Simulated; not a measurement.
**NbAs: single-point calculation**

- system: NbAs (I4₁md, 4 atoms in the cell)
- method: DFT PBE, scalar-relativistic, plane waves, PAW, no spin polarisation

The structure derives from an entry of the Crystallography Open Database. Figures and captions count atoms from 1; the log counts them from 0 in places.

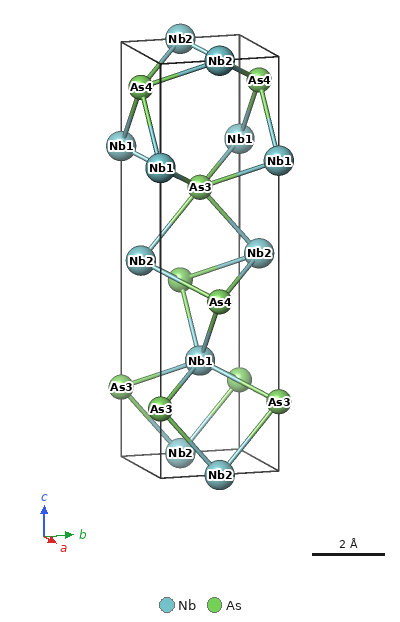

Figure 1. The structure as given in the input (ball-and-stick view of the cell 2 times as large as that of the calculation, set on its symmetry axes, seen slightly off an axis; atoms are numbered from 1 in the order of the input). An atom can appear more than once, as a periodic image.

**The input**
```yaml
crystal:
  lattice:
    - [-1.7367410258, 1.7367410258, 5.8745821714]
    - [1.7367410258, -1.7367410258, 5.8745821714]
    - [1.7367410258, 1.7367410258, -5.8745821714]
  atoms:
    - { symbol: Nb, position: [0.7488964712, 0.7488964712, 0.0] }
    - { symbol: Nb, position: [0.4988964712, 0.9988964712, 0.5] }
    - { symbol: As, position: [0.1671035288, 0.1671035288, 0.0] }
    - { symbol: As, position: [0.9171035288, 0.4171035288, 0.5] }
basis:
  ecutwfc: 420
kpoints:
  mp_grid: { grid: [20, 20, 20] }
hamiltonian:
  xc: pbe
scf:
  occupations: { method: gaussian, width: 0.15 }
output:
  forces: true
  stress: true
  eigenvalues: true
  write_density: true
  write_potential: true
  elf: true
  volumetric_format: npy
```

Run on 2 threads of Arm Neoverse V2, 24 GiB of memory available, shared host.

Command:
```bash
dft run input.yaml --threads 2 --pin off --max-ram 5120MiB --backend cpu --events-out ev --progress --plain --runs-dir out
```

**Log**
```
basis.fft_grid_basis auto: the FFT boxes are laid along the combinations [[1, -1, 0], [0, 1, 0], [1, 0, 1]] of the cell's own vectors, 4.912, 6.367 and 3.473 Å long. The dense box has 36×45×24 points. Along the cell's own vectors, as sized, it would have 45×45×45, 2.34 times as many. Of the 8 symmetry operations that the crystal satisfies within crystal.symmetry.tolerance (time reversal apart; of a slab, those that keep its plane) the dense box along the cell's own vectors carries 8, and the one as laid loses 7 of those. basis.fft_grid_basis: typed keeps the cell's own vectors: state it where this run's energies or levels are differenced outside the engine with another run's, or held beside a run that keeps those vectors. Those combinations have planes normal to reciprocal vector 3, as the cell's own vectors have. Each planar average written beside output.write_density, output.write_potential has a row for each plane of the box: 24. The volumetric files lie along those combinations, not along the cell's own vectors: a cube or XSF file states them, and fields.json those of NumPy files.
Engine: dft, aarch64-unknown-linux-gnu
Pseudopotentials: kind: paw
Pseudopotential: Nb, paw, valence charge 13, recommended cutoff 420 eV (normal), Nb.paw
Pseudopotential: As, paw, valence charge 15, recommended cutoff 420 eV (normal), As.paw
Functional definition: PBE
  parameter kappa = 0.804
  parameter beta = 0.06672455060314922
  exchange = pbe_x(kappa = kappa, mu = beta*pi^2/3)
  correlation = pbe_c(beta = beta)
Crystal: 4 atoms, lattice volume = 70.877 Å³
Basis set: ecut = 420 eV, 1395 PW (Γ), FFT grids on a1−a2, a2, a1+a3, exchange–correlation on 72×90×48 points (8 copies of the dense FFT grid, shifted against one another)
Bands: 34, of which v1, the nominal top of the filled ones, is band 28 counted from 1 (27 counted from 0)
Symmetry: 8 space group operations
Space group: I41md (ITA 109), of the structure as read, at distance tolerance 4.1e-5 Å
k-points: 641 of 8000 (time reversal used)
Non-local potential: Nb, projectors of the file, l = 0: 3, l = 1: 2, l = 2: 2, l = 3: 1
Non-local potential: As, projectors of the file, l = 0: 2, l = 1: 2, l = 2: 3, l = 3: 1
PAW form: soft (Blöchl's): semilocal exchange-correlation on the pseudo side does not see the compensation charge
PAW one-centre angular grid: Nb, 590 points (default); XC on 64 Gauss nodes
PAW one-centre angular grid: As, 590 points (default); XC on 64 Gauss nodes
Initial density: superposition of atomic densities (neutral atoms: chi_scale 0, normalization atom), corrected by the library's trained network
Initial wavefunctions: pseudopotential atomic-orbital guess
Functional: x = pbe(κ = 0.804, μ = 0.2195149727645171), c = pbe(β = 0.06672455060314922)
SCF iter   1: F=—  HF=-18819.608992 eV  |F-HF|=—  |Δ(HF+E_count)|=         —  Δρ=6.95e-3  dr2=2.27e-2  ethr=1.77e-3  ⟨swp⟩=5.1  Hψ=85559  notcnv=0
preconditioner: auto → Kerker (q_TF=auto, 2.623 Å⁻¹)  [metal: Δε(μ)=0.004 eV  Ē_g=6.840 eV  σ=0.150 eV  W_gap=0.02  n_scr=24 (ndim 8)  ℏωp=19.7 eV  f_vac=0.000  D(μ)=0.47/eV (n_scr^D=2)]
SCF iter   2: F=—  HF=-18819.608845 eV  |F-HF|=—  |Δ(HF+E_count)|=   1.47e-4  Δρ=4.09e-3  dr2=7.68e-3  ethr=4.05e-5  ⟨swp⟩=1.0  Hψ=26922  notcnv=0
SCF iter   3: F=—  HF=-18819.609622 eV  |F-HF|=—  |Δ(HF+E_count)|=   7.77e-4  Δρ=6.29e-4  dr2=2.43e-4  ethr=1.37e-5  ⟨swp⟩=3.0  Hψ=38274  notcnv=0
SCF iter   4: F=—  HF=-18819.609502 eV  |F-HF|=—  |Δ(HF+E_count)|=   1.20e-4  Δρ=3.09e-4  dr2=7.51e-5  ethr=4.35e-7  ⟨swp⟩=2.0  Hψ=36749  notcnv=0
SCF iter   5: F=—  HF=-18819.609491 eV  |F-HF|=—  |Δ(HF+E_count)|=   1.05e-5  Δρ=8.14e-5  dr2=6.11e-6  ethr=1.34e-7  ⟨swp⟩=2.0  Hψ=24853  notcnv=0
SCF iter   6: F=—  HF=-18819.609490 eV  |F-HF|=—  |Δ(HF+E_count)|=   1.12e-6  Δρ=1.84e-5  dr2=3.01e-7  ethr=1.09e-8  ⟨swp⟩=2.0  Hψ=37609  notcnv=0
SCF iter   7: F=-18819.609490 eV  HF=-18819.609490 eV  |F-HF|=1.67e-9  |Δ(HF+E_count)|=   1.92e-8  Δρ=4.16e-6  dr2=1.29e-8  ethr=1.79e-10  ⟨swp⟩=10.6  Hψ=137351  notcnv=0
SCF 1 converged in 7 iterations: F = -18819.609490 eV  dr2 = 1.29e-8
  greatest PAW one-centre occupation: 0.999 electrons in one spin orbital (limit 2), on the As atom at site 3 (counted from 0), in its partial waves of l = 2
```

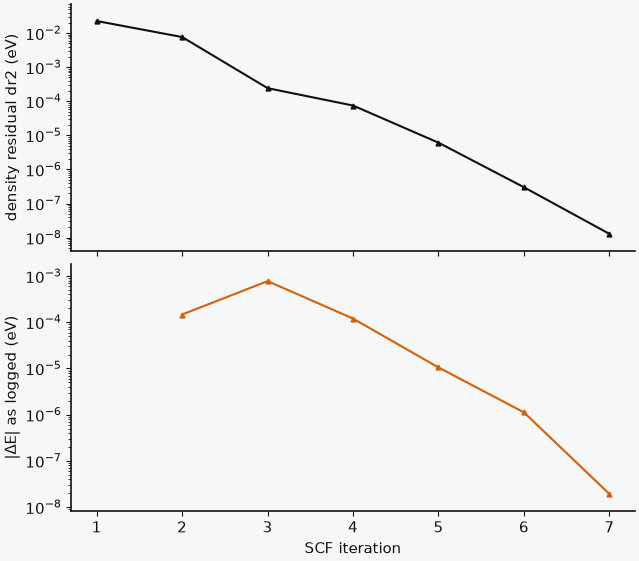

Figure 2. Convergence of the self-consistent field: density residual dr2 and size of the energy change against the SCF iteration. The residual falls at every step.

```
SCF converged after 7 iterations
Free energy (F): -18819.609490 eV
Harris-Foulkes:  -18819.609490 eV  (|F-HF|=1.67e-9)
Internal energy: -18819.604041 eV  (E = F + TS)
E sigma→0 (E₀):  -18819.606766 eV
Entropy (-TS):   -0.005448 eV (-1.362 meV/atom)
Fermi energy:    15.946585 eV
--- Per-component energies (eV) ---
  E_band       = -503.474901
  E_kinetic    = 996.658104
  E_local      = -4385.791546  (includes V_loc(G=0)·N_el)
  E_nonlocal   = -1101.141124
  E_hartree    = 2163.293699
  E_xc         = -511.244109
  E_vxc        = -587.076444  (∫ρ·V_xc dr)
  E_paw        = -9818.514168  (= ΣΔE_a)
  E_vpaw       = 247.289269  (= ΣTr[D̂ρ^β])
  E_aug_tail   = 0.000028  (compensation charges beyond the density's cutoff)
  E_ewald      = -6162.864927
  E_smearing   = -0.005448  (= −TS)
  E_closure    = 0.000000  (closes the sum)
  Σ components = -18819.609490   (vs F -18819.609490, Δ=0.00e0)
--- Forces (eV/Å), atoms counted from 1 ---
  atom   1  Nb    -0.00000000    -0.00000000    -0.00126094
  atom   2  Nb     0.00000000    -0.00000000    -0.00126094
  atom   3  As    -0.00000000    -0.00000000     0.00125234
  atom   4  As     0.00000000     0.00000000     0.00125234
  max |Σ_I F_I| component: 1.72e-5 eV/Å
--- Stress (GPa, compression-positive) ---
        0.010934       0.000000      -0.000000
        0.000000       0.010934       0.000000
       -0.000000       0.000000      -0.007021
  P = ⅓ Tr σ = 0.0049 GPa (0.049 kbar)
--- Band table (eV; the first three rows and the last of 641) ---
  k-point 0: bands = ["-39.1947", "-39.1687", "-19.5508", "-19.5508", "-19.5378", "-19.5334", "-19.5305", "-19.5291", "-19.5245", "-19.5245", "-19.5233", "-19.5211", "-15.3936", "-15.2979", "-15.2979", "-15.1569", "-15.1569", "-15.1021", "2.8286", "5.0186", "9.8727", "13.1881", "13.7738", "13.7738", "13.9547", "14.3114", "14.5904", "14.5904", "16.6319", "17.1868", "18.3396", "18.8568", "18.8568", "19.6702"]
  k-point 1: bands = ["-39.1940", "-39.1684", "-19.5510", "-19.5507", "-19.5376", "-19.5334", "-19.5309", "-19.5297", "-19.5244", "-19.5244", "-19.5228", "-19.5209", "-15.3912", "-15.3024", "-15.3015", "-15.1618", "-15.1601", "-15.1018", "2.8888", "5.0387", "9.9098", "13.0403", "13.7121", "13.8207", "13.8953", "14.1773", "14.5969", "14.6885", "16.5398", "17.0799", "18.3028", "18.7480", "18.9586", "19.5265"]
  k-point 2: bands = ["-39.1920", "-39.1673", "-19.5515", "-19.5502", "-19.5370", "-19.5334", "-19.5320", "-19.5311", "-19.5242", "-19.5242", "-19.5217", "-19.5202", "-15.3845", "-15.3155", "-15.3111", "-15.1752", "-15.1694", "-15.1015", "3.0642", "5.0929", "10.0278", "12.7125", "13.5016", "13.6055", "13.6294", "14.1818", "14.7569", "14.8822", "16.3266", "16.7787", "18.3129", "18.4939", "19.1692", "19.4575"]
  k-point 640: bands = ["-39.1817", "-39.1817", "-19.5524", "-19.5524", "-19.5351", "-19.5351", "-19.5298", "-19.5298", "-19.5228", "-19.5228", "-19.5228", "-19.5228", "-15.3054", "-15.3054", "-15.2498", "-15.2498", "-15.1493", "-15.1493", "3.7304", "3.7304", "12.0184", "12.0184", "13.3602", "13.3602", "13.5137", "13.5137", "15.3979", "15.3979", "16.8960", "16.8960", "17.8482", "17.8482", "19.0491", "19.0491"]
```

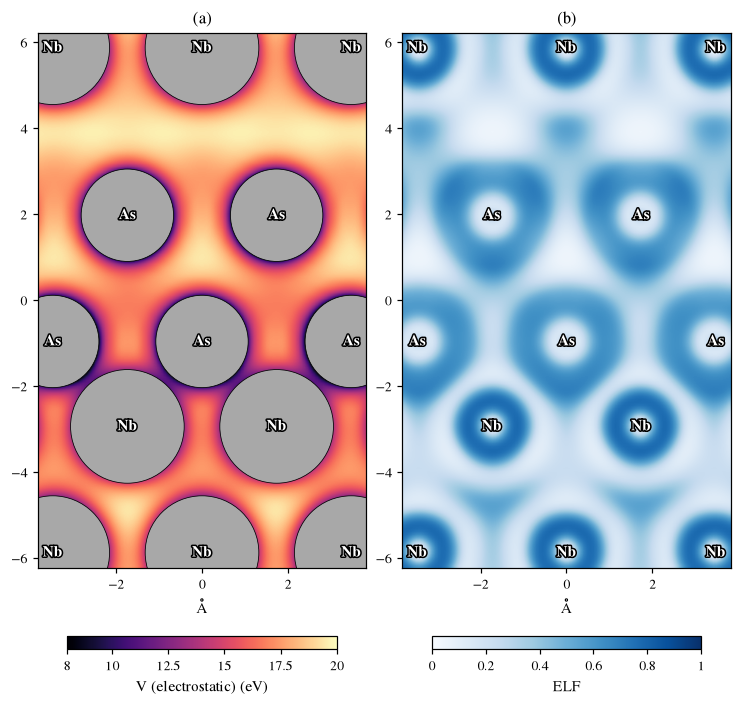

Figure 3. (a) electrostatic potential energy of an electron; (b) ELF on the (100) plane of the conventional cell. Grey discs, where drawn, cover atomic cores. Atoms in the plane: Nb and As. Nb–As (2.63 Å): the ELF is about 0.40 at the midpoint; a polar contact without a shared pair, in a metal. The ELF has a maximum of about 0.55 in the space between the atoms. The strong features right at Nb lie inside the PAW spheres (semicore, d or f shells) and say nothing about bonding. Outside the cores the potential energy rises away from the atoms and is highest about 2.1 Å from the nearest atoms; outside the discs it spans about 11 eV, and its zero is arbitrary. The fields are those of the smooth PAW valence density.

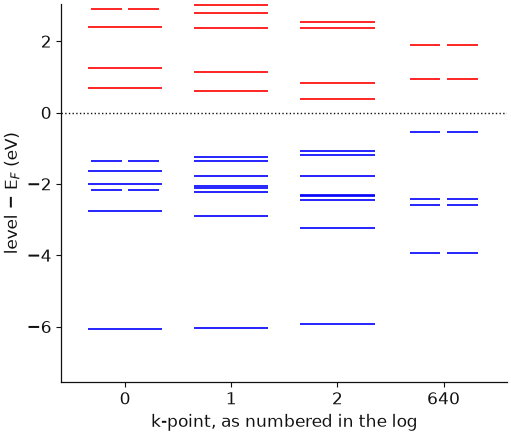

Figure 4. Kohn–Sham levels near the Fermi level (dotted) at the few k-points that the log prints; levels within 0.02 eV of each other stand side by side. The system is metallic on the full mesh.

**Results in brief**

| quantity | value |
| --- | --- |
| outcome | converged |
| space group (tolerance 0.01 Å) | I4₁md (109) |
| electrons treated | 56 |
| free energy | −18819.6095 eV |
| Fermi energy | 15.947 eV |
| gap on the k-point mesh | none (metallic) |
| pressure | 0.00 GPa |
| largest force (length of the vector) | 0.001 eV/Å |
| wall time | 83 s (CPU time 2.8 min) |
| peak memory | 1.2 GiB |
